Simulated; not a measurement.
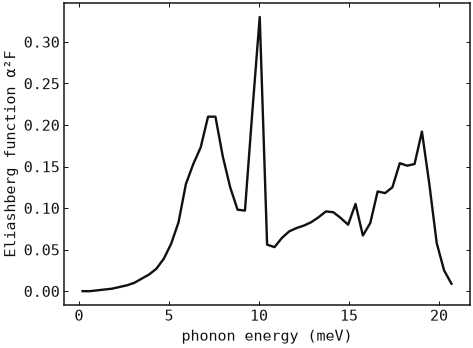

The picture above shows the Eliashberg function α²F against phonon energy for Sn₂Pt, space group Fm-3m (No. 225).

Structure:
```yaml
crystal:
  lattice:
    - [0.00000, 3.27648, 3.27648]
    - [3.27648, 0.00000, 3.27648]
    - [3.27648, 3.27648, 0.00000]
  atoms:
    - { symbol: Sn, position: [0.25000, 0.25000, 0.25000] }
    - { symbol: Sn, position: [0.75000, 0.75000, 0.75000] }
    - { symbol: Pt, position: [0.00000, 0.00000, 0.00000] }
```

Calculation: plane-wave density functional theory, PAW datasets, Methfessel-Paxton smearing 0.2 eV: Eliashberg function alpha2F from a displaced supercell, averaged over each step of the axis. Level: PBE, no spin polarisation.

- PAW set: soft_2
- wave cutoff: 420 eV
- k mesh: 10×10×10
- supercell: (2, 2, 2)
- fine mesh: 20×20×20

**Where are the peaks of the Eliashberg function, and where does it end?**

The strongest peak lies near 10.0 meV, with others near 7.2, 17.8 and 19.1 meV; the spectrum ends near 20.9 meV.

Limits of the calculation: no spin-orbit coupling, which matters for these elements; not converged in the fine mesh; small supercell, couplings not converged in it.

Timing: the PBE phonon run behind this took 3.1 min of wall time on 8 threads of Intel Xeon Platinum 8259CL (Skylake/Cascade Lake), with a peak memory of 6 GiB. Launch command: `dft run input.yaml --threads 8 --pin off --max-ram 15360MiB --backend cpu --events-out ev --progress --plain --runs-dir out`. The host was shared with other jobs. The program was a development build.
